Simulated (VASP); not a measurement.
# Run report: Te, geometry relaxation

The run: geometry relaxation of Te (3 atoms in the cell). Method and program: Kohn-Sham DFT of a periodic cell, PBE, VASP PAW PBE potentials, recommended, no spin polarisation (VASP 6.6.1).

The structure derives from an entry of the Crystallography Open Database.

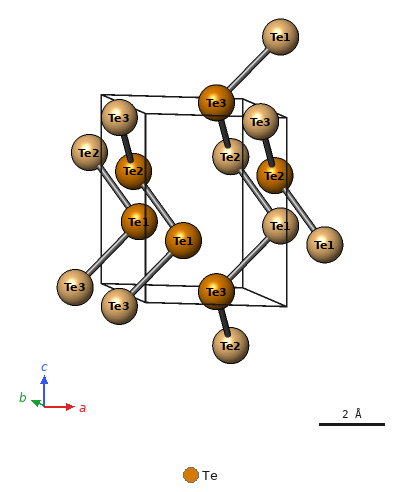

Figure 1. The starting structure (ball-and-stick view of the cell of the calculation, seen slightly off an axis; neighbours outside the cell are drawn fainter; atoms are numbered from 1 in the order of the input). Near neighbours in the crystal (not all of them lie inside the picture): Te has 2 Te at 2.89 Å.

INCAR
```
PREC = Accurate
ENCUT = 600
EDIFF = 1E-7
ISMEAR = 0
SIGMA = 0.03
LREAL = False
LASPH = True
NELM = 80
ALGO = Fast
ISIF = 4
LWAVE = False
LCHARG = False
GGA = PE
IBRION = 2
NSW = 40
EDIFFG = -0.01
```

KPOINTS
```
regular mesh
0
Gamma
  9 9 6
```

POSCAR
```
Te                                      
1.0
    4.5147944683     -0.0000000000     -0.0000000000
   -2.2573972341      3.9099267024      0.0000000000
    0.0000000000      0.0000000000      5.9542961518
  Te            
     3
Direct
     0.2690373692055651    0.0000000000000000    0.3333333332999970
     0.0000000000000000    0.2690373692055651    0.6666666667000030
     0.7309626307944349    0.7309626307944349    1.0000000000000000
```

Run on 1 thread of AMD EPYC (Zen 5), 64 GiB of memory available, shared host.

Run as:
```bash
cat potpaw_PBE.64/Te/POTCAR > POTCAR
mpirun -np 1 vasp_std > vasp.out
```

OSZICAR
```
N       E                     dE             d eps       ncg     rms          rms(c)
DAV:   1     0.838730982855E+02    0.83873E+02   -0.71151E+03  1612   0.124E+03
DAV:   2    -0.339916309482E+01   -0.87272E+02   -0.84030E+02  2130   0.162E+02
DAV:   3    -0.933484349907E+01   -0.59357E+01   -0.58935E+01  1982   0.477E+01
DAV:   4    -0.944747965970E+01   -0.11264E+00   -0.11256E+00  1985   0.788E+00
DAV:   5    -0.944964581130E+01   -0.21662E-02   -0.21661E-02  2040   0.107E+00    0.115E+01
RMM:   6    -0.943411212765E+01    0.15534E-01   -0.19000E-02  1612   0.857E-01    0.712E+00
RMM:   7    -0.943176294504E+01    0.23492E-02   -0.39963E-02  1617   0.140E+00    0.202E-01
RMM:   8    -0.943144444827E+01    0.31850E-03   -0.60928E-03  1614   0.633E-01    0.678E-02
RMM:   9    -0.943153469419E+01   -0.90246E-04   -0.96492E-04  1656   0.292E-01    0.568E-02
RMM:  10    -0.943154274220E+01   -0.80480E-05   -0.16139E-04  1665   0.122E-01    0.108E-02
RMM:  11    -0.943154529872E+01   -0.25565E-05   -0.44508E-05  1701   0.581E-02    0.179E-02
RMM:  12    -0.943154580534E+01   -0.50662E-06   -0.80177E-06  1687   0.252E-02    0.195E-02
RMM:  13    -0.943154630413E+01   -0.49879E-06   -0.19626E-06  1519   0.120E-02    0.351E-02
RMM:  14    -0.943154581390E+01    0.49022E-06   -0.42923E-07  1351   0.578E-03    0.235E-02
RMM:  15    -0.943154354985E+01    0.22641E-05   -0.72386E-07  1612   0.607E-03    0.350E-02
RMM:  16    -0.943154408483E+01   -0.53499E-06   -0.10635E-07  1045   0.257E-03    0.142E-02
RMM:  17    -0.943154418025E+01   -0.95421E-07   -0.17325E-08  1004   0.116E-03
   1 F= -.94315442E+01 E0= -.94315442E+01  d E =-.943154E+01
```

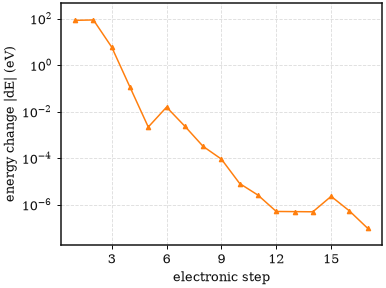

Figure 2. Convergence of the self-consistent field: energy change |dE| against the electronic step. It takes 17 electronic steps. The density is held fixed in the first few steps, and dE rises again when its update begins.

Parts of OUTCAR
```
PREC = Accurate
   ENCUT = 600
   EDIFF = 1E-7
   ISMEAR = 0
   LREAL = False
   LASPH = True
   NELM = 80
   ISIF = 4
   GGA = PE
   IBRION = 2
   NSW = 40
   EDIFFG = -0.01

 ion  position               nearest neighbor table
   1  0.269  0.000  0.333-   3 2.89   2 2.89   3 3.51   3 3.51   2 3.51   2 3.51
   2  0.000  0.269  0.667-   3 2.89   1 2.89   3 3.51   3 3.51   1 3.51   1 3.51
   3  0.731  0.731  0.000-   2 2.89   1 2.89   2 3.51   1 3.51   1 3.51   2 3.51

  LATTYP: Found a hexagonal cell.
 ALAT       =     4.5147944683
 C/A-ratio  =     1.3188410222

  Lattice vectors:

 A1 = (   4.5147944683,   0.0000000000,   0.0000000000)
 A2 = (  -2.2573972341,   3.9099267024,   0.0000000000)
 A3 = (   0.0000000000,   0.0000000000,   5.9542961518)

Analysis of symmetry for initial positions (statically):
=====================================================================
 Subroutine PRICEL returns:
 Original cell was already a primitive cell.

 Routine SETGRP: Setting up the symmetry group for a
 hexagonal supercell.

 Subroutine GETGRP returns: Found  6 space group operations
 (whereof  2 operations were pure point group operations)
 out of a pool of 24 trial point group operations.

The static configuration has the point symmetry C_2 .
 The point group associated with its full space group is D_3 .

Analysis of symmetry for dynamics (positions and initial velocities):
=====================================================================
 Subroutine PRICEL returns:
 Original cell was already a primitive cell.

 Routine SETGRP: Setting up the symmetry group for a
 hexagonal supercell.

 Subroutine GETGRP returns: Found  6 space group operations
 (whereof  2 operations were pure point group operations)
 out of a pool of 24 trial point group operations.

The dynamic configuration has the point symmetry C_2 .
 The point group associated with its full space group is D_3 .

 Subroutine INISYM returns: Found  6 space group operations
 (whereof  2 operations are pure point group operations),
 and found     1 'primitive' translations

----------------------------------------------------------------------------------------

                                     Primitive cell

  volume of cell :     105.1083

  direct lattice vectors                    reciprocal lattice vectors
     4.514794468  0.000000000  0.000000000     0.221494025  0.127879635  0.000000000
    -2.257397234  3.909926702  0.000000000     0.000000000  0.255759270  0.000000000
     0.000000000  0.000000000  5.954296152     0.000000000  0.000000000  0.167945963

  length of vectors
     4.514794468  4.514794468  5.954296152     0.255759270  0.255759270  0.167945963

  position of ions in fractional coordinates (direct lattice)
     0.269037369  0.000000000  0.333333333
     0.000000000  0.269037369  0.666666667
     0.730962631  0.730962631  0.000000000

  ion indices of the primitive-cell ions
   primitive index   ion index
                 1           1
                 2           2
                 3           3

----------------------------------------------------------------------------------------

 KPOINTS: regular mesh

Automatic generation of k-mesh.
 Grid dimensions read from file:
 generate k-points for:    9    9    6

 Generating k-lattice:

  Cartesian coordinates                     Fractional coordinates (reciprocal lattice)
     0.024610447  0.014208848  0.000000000     0.111111111  0.000000000  0.000000000
     0.000000000  0.028417697  0.000000000     0.000000000  0.111111111  0.000000000
     0.000000000  0.000000000  0.027990994     0.000000000  0.000000000  0.166666667

  Length of vectors
     0.028417697  0.028417697  0.027990994

  Shift w.r.t. Gamma in fractional coordinates (k-lattice)
     0.000000000  0.000000000  0.000000000

 Subroutine IBZKPT returns following result:
 ===========================================

 Found     62 irreducible k-points:

 Following reciprocal coordinates:
            Coordinates               Weight
  0.000000  0.000000  0.000000      1.000000
  0.111111 -0.000000  0.000000      6.000000
  0.222222 -0.000000  0.000000      6.000000
  0.333333 -0.000000  0.000000      6.000000
  0.444444 -0.000000  0.000000      6.000000
  0.111111  0.111111  0.000000      6.000000
  0.222222  0.111111  0.000000     12.000000
  0.333333  0.111111  0.000000     12.000000
  0.444444  0.111111  0.000000      6.000000
  0.222222  0.222222  0.000000      6.000000
  0.333333  0.222222  0.000000     12.000000
  0.333333  0.333333  0.000000      2.000000
  0.000000  0.000000  0.166667      2.000000
  0.111111 -0.000000  0.166667      6.000000
  0.000000  0.111111  0.166667      6.000000
  0.222222 -0.000000  0.166667      6.000000
  0.000000  0.222222  0.166667      6.000000
  0.333333 -0.000000  0.166667      6.000000
  0.000000  0.333333  0.166667      6.000000
  0.444444 -0.000000  0.166667      6.000000
  0.000000  0.444444  0.166667      6.000000
  0.111111  0.111111  0.166667     12.000000
  0.222222  0.111111  0.166667     12.000000
 -0.111111  0.333333  0.166667     12.000000
 [... further k-points ...]
   k-points           NKPTS =     62   k-points in BZ     NKDIM =     62   number of bands    NBANDS=     13
   number of dos      NEDOS =    301   number of ions     NIONS =      3
   total plane-waves  NPLWV =  62208
   dimension x,y,z NGX =    36 NGY =   36 NGZ =   48
   dimension x,y,z NGXF=    72 NGYF=   72 NGZF=   96
   ions per type =               3
   NGX,Y,Z   is equivalent  to a cutoff of  13.26, 13.26, 13.40 a.u.
   NGXF,Y,Z  is equivalent  to a cutoff of  26.51, 26.51, 26.80 a.u.
 SYSTEM =  unknown system
   PREC   = accura    normal or accurate (medium, high low for compatibility)
   ISTART =      0    job   : 0-new  1-cont  2-samecut
   ICHARG =      2    charge: 1-file 2-atom 10-const
   ISPIN  =      1    spin polarized calculation?
   LNONCOLLINEAR =      F non collinear calculations
   LSORBIT =      F    spin-orbit coupling
   LASPH  =      T    aspherical Exc in radial PAW
   ENCUT  =  600.0 eV  44.10 Ry    6.64 a.u.   9.02  9.02 11.89*2*pi/ulx,y,z
   NELM   =     80;   NELMIN=  2; NELMDL= -5     # of ELM steps
   EDIFF  = 0.1E-06   stopping-criterion for ELM
   LREAL  =      F    real-space projection
   EDIFFG = -.1E-01   stopping-criterion for IOM
   NSW    =     40    number of steps for IOM
   IBRION =      2    ionic relax: 0-MD 1-quasi-New 2-CG
   NFREE  =      1    steps in history (QN), initial steepest desc. (CG)
   ISIF   =      4    stress and relaxation
   ISYM   =      2    0-nonsym 1-usesym 2-fastsym
   POTIM  = 0.5000    time-step for ionic-motion
   TEBEG  =    0.0;   TEEND  =   0.0 temperature during run
   PSTRESS=    0.0 pullay stress
   NELECT =      18.0000    total number of electrons
   NUPDOWN=      -1.0000    fix difference up-down
   EMIN   =  10.00;   EMAX   =-10.00  energy-range for DOS
   EFERMI =   0.00;   METHOD = LEGACY
   ISMEAR =     0;   SIGMA  =   0.03  broadening in eV -4-tet -1-fermi 0-gaus
   EFERMI_NEDOS =   21; number of points for ismear=-14 and -15
   IALGO  =     68    algorithm
   IMIX   =      4    mixing-type and parameters
     AMIX     =   0.40;   BMIX     =  1.00
     AMIX_MAG =   1.60;   BMIX_MAG =  1.00
  volume/ion in A,a.u.               =      35.04       236.44
  Fermi-wavevector in a.u.,A,eV,Ry     =   0.909117  1.717983 11.245141  0.826495
  Thomas-Fermi vector in A             =   2.033124
   LORBIT       =      0    0 simple, 1 ext, 2 COOP (PROOUT), +10 PAW based schemes
   GGA     = PE    functional components
   LHFCALC =     F    Hartree Fock is set to
   AEXX    =    0.0000 exact exchange contribution
   IVDW    =     0    specifies the selected vdW correction
   LEPSILON=     F    determine dielectric tensor
   LRPA    =     F    only Hartree local field effects (RPA)
 conjugate gradient relaxation of ions
 non-spin polarized calculation
 RMM-DIIS sequential band-by-band and
 Gauss-broadening in eV      SIGMA  =   0.03
  energy-cutoff  :      600.00
  volume of cell :      105.11
 maximum number of plane-waves:      3549
   NGX = 17   NGY = 17   NGZ = 23

 number of electron      17.9999999 magnetization

 Free energy of the ion-electron system (eV)
  ---------------------------------------------------
  ext. energy  EPLUGINS =         0.00000000
  ---------------------------------------------------
  free energy    TOTEN  =        -9.43154418 eV

  energy without entropy =       -9.43154418  energy(sigma->0) =       -9.43154418

 E-fermi :   5.6516     XC(G=0):  -8.9302     alpha+bet :-10.2311

 val. band max:        5.5443558325   @ k =   0.3333   0.3333   0.5000
 cond. band min:       5.7561516257   @ k =   0.3333   0.3333   0.5000
 fundamental gap:      0.2117957932
 Fermi energy:         5.6516201070

 k-point     1 :       0.0000    0.0000    0.0000
  band No.  band energies     occupation
      1      -7.8314      2.00000
      2      -4.6628      2.00000
      3      -4.6628      2.00000
      4       2.5748      2.00000
      5       2.8405      2.00000
      6       2.8405      2.00000
      7       3.9314      2.00000
      8       3.9314      2.00000
      9       4.7377      2.00000
     10       6.5419      0.00000
     11       6.5419      0.00000
     12       7.0981      0.00000
     13      10.5938      0.00000

 k-point     2 :       0.1111   -0.0000    0.0000
  band No.  band energies     occupation
      1      -7.7522      2.00000
      2      -4.6910      2.00000
      3      -4.6450      2.00000
      4       1.9895      2.00000
      5       2.4495      2.00000
      6       2.6888      2.00000
      7       4.1739      2.00000
      8       4.4593      2.00000
      9       4.9095      2.00000
     10       6.2808      0.00000
     11       6.4845      0.00000
     12       6.9916      0.00000
     13      10.3507      0.00000

 k-point     3 :       0.2222   -0.0000    0.0000
  band No.  band energies     occupation
      1      -7.5259      2.00000
      2      -4.8093      2.00000
      3      -4.5957      2.00000
      4       1.2621      2.00000
      5       1.9197      2.00000
      6       2.3519      2.00000
      7       4.2984      2.00000
      8       4.5853      2.00000
      9       4.7477      2.00000
     10       6.3974      0.00000
     11       6.5624      0.00000
     12       7.1437      0.00000
     13       9.6212      0.00000

 k-point     4 :       0.3333   -0.0000    0.0000
  band No.  band energies     occupation
      1      -7.1969      2.00000
      2      -5.0578      2.00000
      3      -4.5333      2.00000
      4       0.9205      2.00000
      5       1.5073      2.00000
      6       2.0720      2.00000
      7       3.2993      2.00000
      8       4.6272      2.00000
      9       4.7754      2.00000
     10       6.3900      0.00000
     11       6.5399      0.00000
     12       8.1961      0.00000
     13       8.9960      0.00000

 k-point     5 :       0.4444   -0.0000    0.0000
  band No.  band energies     occupation
      1      -6.8960      2.00000
      2      -5.3329      2.00000
      3      -4.4891      2.00000
      4       0.9049      2.00000
      5       1.3211      2.00000
      6       2.0079      2.00000
      7       2.4284      2.00000
      8       4.5867      2.00000
      9       4.7720      2.00000
     10       6.3968      0.00000
     11       6.4673      0.00000
     12       8.6617      0.00000
     13       9.0132      0.00000

 [... the levels of 18 k-points are left out ...]

 k-point    24 :      -0.1111    0.3333    0.1667
  band No.  band energies     occupation
      1      -7.2271      2.00000
      2      -5.4429      2.00000
      3      -4.1281      2.00000
      4       0.9255      2.00000
      5       1.4605      2.00000
      6       2.3426      2.00000
      7       3.7203      2.00000
      8       4.4262      2.00000
      9       4.9937      2.00000
     10       6.3879      0.00000
     11       6.9316      0.00000
     12       7.3097      0.00000
     13       9.3970      0.00000

 [... further k-points ...]

------------------------ aborting loop because EDIFF is reached ----------------------------------------

  FORCE on cell =-STRESS in cart. coord.  units (eV):
  Direction    XX          YY          ZZ          XY          YZ          ZX
  --------------------------------------------------------------------------------------
  -------------------------------------------------------------------------------------
  Total        0.0032866      0.0032866      0.0068599      0.0000000     -0.0000000      0.0000000
  in kB        0.0500980      0.0500980      0.1045669      0.0000000     -0.0000000      0.0000000
  external PRESSURE =       0.0682543 kB  Pullay stress =       0.0000000 kB

 VOLUME and BASIS-vectors are now :
 -----------------------------------------------------------------------------
  energy-cutoff  :      600.00
  volume of cell :      105.11
      direct lattice vectors                 reciprocal lattice vectors
     4.514794468  0.000000000  0.000000000     0.221494025  0.127879635  0.000000000
    -2.257397234  3.909926702  0.000000000     0.000000000  0.255759270  0.000000000
     0.000000000  0.000000000  5.954296152     0.000000000  0.000000000  0.167945963

 POSITION                                       TOTAL-FORCE (eV/Angst)
 -----------------------------------------------------------------------------------
      1.21465      0.00000      1.98477        -0.001463     -0.000000      0.000000
     -0.60732      1.05192      3.96953         0.000731     -0.001267     -0.000000
      1.65007      2.85801      0.00000         0.000731      0.001267      0.000000
 -----------------------------------------------------------------------------------
    total drift:                                0.000000     -0.000000      0.000000

  FREE ENERGIE OF THE ION-ELECTRON SYSTEM (eV)
  ---------------------------------------------------
  free  energy   TOTEN  =        -9.4315441803 eV

  energy  without entropy=       -9.4315441795  energy(sigma->0) =       -9.43154418

 reached required accuracy - stopping structural energy minimisation
```

CONTCAR
```
Te
   1.00000000000000
     4.5147944682999999    0.0000000000000000    0.0000000000000000
    -2.2573972340999999    3.9099267024000000    0.0000000000000000
     0.0000000000000000    0.0000000000000000    5.9542961518000004
  Te
     3
Direct
     0.2690373692055630    0.0000000000000000    0.3333333332999970
     0.0000000000000000    0.2690373692055630    0.6666666667000030
     0.7309626307944370    0.7309626307944370    0.0000000000000000

  0.00000000E+00  0.00000000E+00  0.00000000E+00
  0.00000000E+00  0.00000000E+00  0.00000000E+00
  0.00000000E+00  0.00000000E+00  0.00000000E+00
```

Key numbers

| quantity | value |
| --- | --- |
| outcome | converged |
| space group (tolerance 0.01 Å) | P3₁21 (152) |
| electrons treated | 18 |
| free energy | −9.4315 eV |
| Fermi energy | 5.652 eV |
| gap on the k-point mesh | 0.21 eV |
| pressure | 0.01 GPa |
| final volume | 105.11 Å³ |
| largest force (length of the vector) | 0.001 eV/Å |
| wall time | 60 s |
| peak memory | 0.25 GiB |
